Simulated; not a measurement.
La₂O₃

Input file:

```
crystal:
  lattice:
    - [3.9568102782, 0.0, 0.0]
    - [-1.9784051391, 3.4266982189, 0.0]
    - [0.0, 0.0, 6.152431213]
  atoms:
    - { symbol: La, position: [0.3333333333, 0.6666666667, 0.24623568] }
    - { symbol: La, position: [0.6666666667, 0.3333333333, 0.75376432] }
    - { symbol: O, position: [0.0, 0.0, 0.0] }
    - { symbol: O, position: [0.3333333333, 0.6666666667, 0.64589065] }
    - { symbol: O, position: [0.6666666667, 0.3333333333, 0.35410935] }
hamiltonian:
  xc: pbe
  pseudopotentials: { kind: paw }
kpoints:
  mp_grid: { grid: [8, 8, 5] }
scf:
  occupations: { method: fermi_dirac, width: 0.05 }
output:
  forces: true
  stress: true
  eigenvalues: true
  write_density: true
  write_potential: true
  elf: true
  volumetric_format: npy
```

Run with:

```sh
dft run input.yaml --threads 2 --pin off --max-ram 5120MiB --backend cpu --events-out ev --progress --plain --runs-dir out
```

Below, planes, directions and counts refer to the conventional cell (a = 3.96 Å, b = 3.96 Å, c = 6.15 Å, α = 90.00°, β = 90.00°, γ = 120.00°).

Space group P-3m1; a cell that goes back to a database of computed crystals (as listed there, or changed since), not necessarily the ambient phase.

All numbers below come from Kohn-Sham DFT of a periodic cell, PBE, built-in PAW.

What will maps of the valence pseudo-density and electron localisation function show?

La–O (2.46 Å): ρ at the midpoint is about 0.42 e/Å³; the ELF is about 0.25 at the midpoint; a largely ionic contact.

Metal or insulator at this level of theory?

It is gapped, with a Kohn–Sham gap of 3.8 eV on the k-point mesh, an upper bound to the gap of this method.

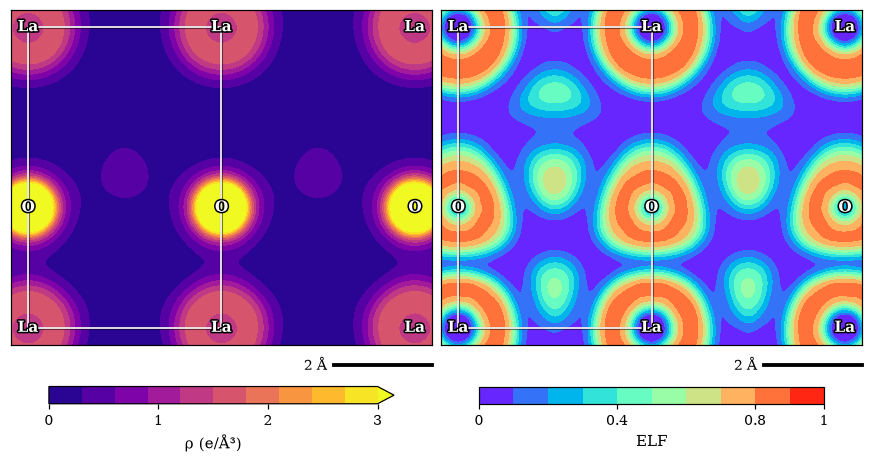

Computed valence pseudo-density and electron localisation function on the (100) plane of the conventional cell, in this order. 

Core electrons are frozen (PAW), and the valence fields are smoothed inside the atomic spheres.

Time and hardware: the PBE single point behind this (5 atoms in its input) took 4.8 s of wall time on 2 threads of Intel Xeon Platinum 8259CL (Skylake/Cascade Lake), with a peak memory of 0.53 GiB. The host was shared with other jobs. The program was a development build.
